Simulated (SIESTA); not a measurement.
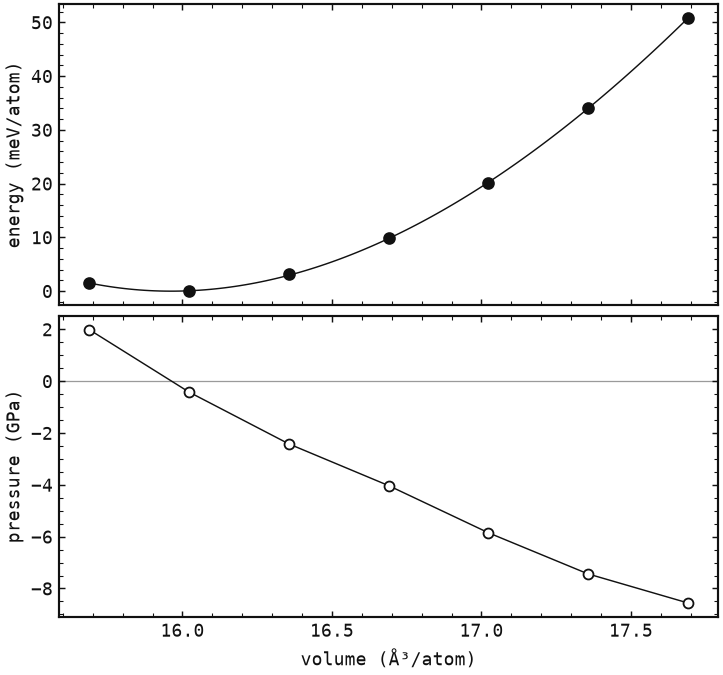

The plot gives the computed energy and pressure against volume for ZnO, space group P6_3/mmc (No. 194).

Starting cell:
```
Zn O
1.0
     3.28797    0.00000    0.00000
    -1.64398    2.84746    0.00000
     0.00000    0.00000    7.13044
Zn O
2 2
Direct
  0.00000 0.00000 0.25000
  0.00000 0.00000 0.75000
  0.66667 0.33333 0.75000
  0.33333 0.66667 0.25000
```

Calculation (SIESTA 5.4.2): DFT in numerical atomic orbitals with pseudopotentials, no spin polarisation; energies at scaled volumes of the given cell, shape and fractions fixed, counted from the fit's minimum, third-order Birch-Murnaghan fit. Level: PBEsol.

k mesh 9×9×4; occupations Fermi–Dirac; smearing width 0.05 eV; potentials PseudoDojo 0.4 standard, converted to PSML, two zetas on semicore shells; program settings basis DZP, mesh cutoff 800 Ry.

**Give the fitted equation-of-state parameters.**

A third-order Birch–Murnaghan fit gives V0 = 15.96 Å³/atom, B0 = 101 GPa and B′ = 3.3.

**What does the pressure do across the range?**

It falls from 1.99 GPa at volume 15.69 Å³/atom to −8.56 GPa at 17.69 Å³/atom, and changes sign near 15.96 Å³/atom.

Note: mulliken charges mean little with such far-reaching orbitals; short basis over semicore shells; valence orbitals made in semicore potential; the atomic fractions, and in a volume scan the shape, are frozen while scaling, which makes layered, chain and framework solids too stiff.

Run time: the PBEsol equation of state behind this (4 atoms in its input) took 2.2 min of wall time on one thread of AMD EPYC 9R45 (Zen 5). The host was shared with other jobs.
